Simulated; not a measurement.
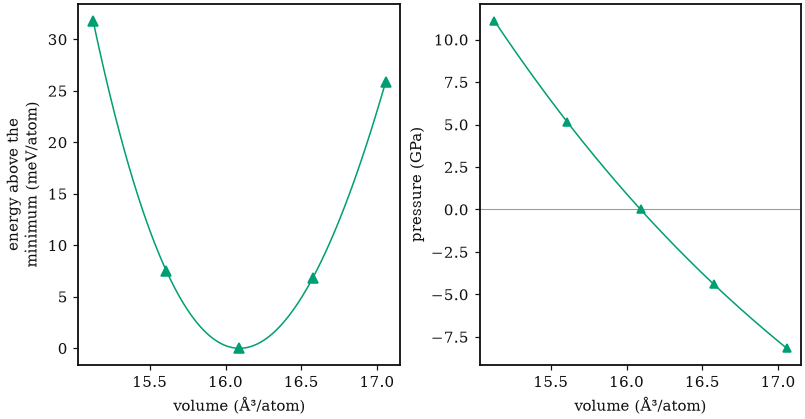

The figure shows the energy above the minimum and pressure against volume for NbP₂, space group C2/m (No. 12).

Starting cell:
```cif
data_structure
_symmetry_space_group_name_H-M 'P 1'
_symmetry_Int_Tables_number 1
_cell_length_a 4.7318
_cell_length_b 4.7318
_cell_length_c 7.5585
_cell_angle_alpha 117.083
_cell_angle_beta 117.083
_cell_angle_gamma 40.742
_cell_volume 96.55
loop_
_atom_site_label
_atom_site_type_symbol
_atom_site_fract_x
_atom_site_fract_y
_atom_site_fract_z
_atom_site_occupancy
Nb1 Nb 0.84016 0.84016 0.79926 1
Nb2 Nb 0.15984 0.15984 0.20074 1
P1 P 0.59683 0.59683 0.90123 1
P2 P 0.40317 0.40317 0.09877 1
P3 P 0.13323 0.13323 0.52639 1
P4 P 0.86677 0.86677 0.47361 1
```

Calculation: third-order Birch-Murnaghan fit to density functional energies at scaled volumes of the given relaxed cell, shape and atoms relaxed at each volume (as far as symmetry leaves them free); energies count from the fitted minimum; plane waves with PAW datasets, Γ-centred k mesh. Level: r2SCAN, no spin polarisation.

wave cutoff 500 eV; k mesh 12×12×6; occupations Gaussian; smearing width 0.1 eV.

Q: What equilibrium volume and bulk modulus follow from the curve?

A: A third-order Birch–Murnaghan fit gives V0 = 16.09 Å³/atom, B0 = 158 GPa and B′ = 4.1.

Q: How does the pressure vary with volume?

A: It falls from 11.12 GPa at volume 15.126 Å³/atom to −8.17 GPa at 17.057 Å³/atom, and changes sign near 16.09 Å³/atom.

Q: Is there a gap?

A: No, the levels on the k mesh show a metal at every point.

Wall times with 6 atoms in the input, where recorded: r2SCAN cell relaxation, 3.5 min; r2SCAN fixed-volume relaxation (3 runs), 3 to 4 min each. They ran on one thread of Intel Xeon 6975P-C (Granite Rapids). Launch command: `dft run input.yaml --threads 1 --pin off --max-ram 2560MiB --backend cpu --events-out ev --progress --plain --runs-dir out`. The times give a sense of scale, and aren't a controlled comparison. The hosts were shared, so the times are rough. The program was a development build.
